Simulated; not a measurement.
Structure data:

```yaml
crystal:
  lattice:
    - [3.91719, 0.00000, 0.00000]
    - [0.00000, 3.91719, 0.00000]
    - [0.00000, 0.00000, 3.91719]
  atoms:
    - { symbol: Rh, position: [0.00000, 0.00000, 0.00000] }
    - { symbol: Rh, position: [0.00000, 0.50000, 0.50000] }
    - { symbol: Rh, position: [0.50000, 0.00000, 0.50000] }
    - { symbol: Rh, position: [0.50000, 0.50000, 0.00000] }
```

Question: What would you see if this were drawn?

Answer: The element is rhodium. The structure has Fm-3m (No. 225) symmetry and a face-centred cubic lattice. Structure type: face-centred cubic (Cu type). The cell holds four atoms. Rh bonds to twelve Rh in a cuboctahedral arrangement at 2.77 Å. The bonds build a three-dimensional framework.

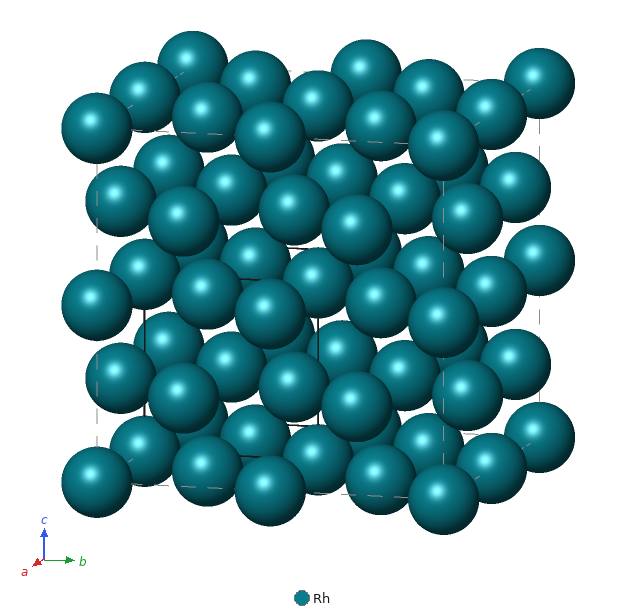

A spheres-only rendering, viewed slightly off an axis. The structure is repeated 2×2×2 times; solid lines mark one conventional unit cell.

The structure comes from a structure as deposited in the Crystallography Open Database. The cell was then strained or its atoms displaced on purpose. It went into a calculation with the program.

At this level of theory the cell isn't at rest (stretched, at -24 GPa), so its distances can differ from those at equilibrium, the more so the softer the solid.

The PBEsol single point behind this took 4.1 s of wall time on one thread (processor not recorded). The command was `dft run input.yaml --threads 1 --pin off --max-ram 1228MiB --backend cpu --events-out ev --progress --plain --runs-dir out`. The program was a development build.
